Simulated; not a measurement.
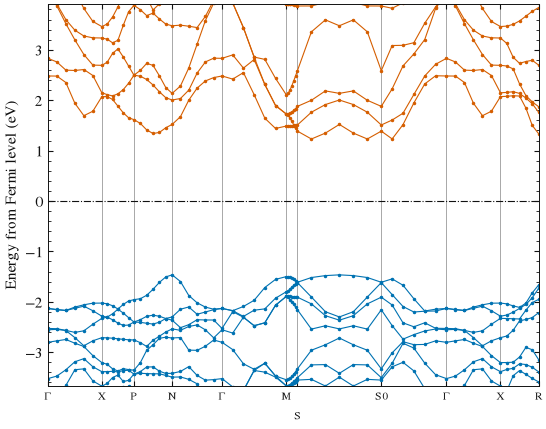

Band structure. Energies are counted from the Fermi level. The path runs straight from each named point to the next. The path has few k points, so lines between them are rough.

Q: What lattice type does the k path imply?

A: A body-centred tetragonal lattice: the path Γ–X–P–N–Γ–M–S–S0–Γ–X–R runs through the special points of its Brillouin zone.

Structure: Li2GePbS4, space group I-42m (No. 121), 8 atoms in the cell, a database entry, rescaled; a = 6.03 Å, b = 6.03 Å, c = 6.03 Å, α = 114.48°, β = 114.48°, γ = 99.85°.

Method: DFT with r2SCAN, PAW plane waves, no spin polarisation, 6×6×6 k mesh, cold smearing of 0.14 eV.

Q: Metal, semiconductor or insulator, and what is the gap?

A: A semiconductor. The gap along this path is 2.70 eV, from the valence-band top at N to the conduction-band bottom between S and S0; the smallest direct gap, between S and S0, is only slightly larger at 2.75 eV.

Q: How much do the top valence band and the lowest conduction band disperse along the path?

A: The top valence band spans 0.7 eV and the lowest conduction band 1.3 eV.

Q: What are the direct gaps at N, R and Γ?

A: The direct gaps are 2.98 eV at N, 3.00 eV at R and 4.61 eV at Γ.

Q: How many bands meet at the valence-band top?

A: The top valence level at N is a single band, not degenerate (spin aside).

Spin-orbit coupling is left out, which matters for Pb.

Timing: the run behind this (8 atoms in its input) took 77 s (wall time) on one thread (processor not recorded). The program was a development build.
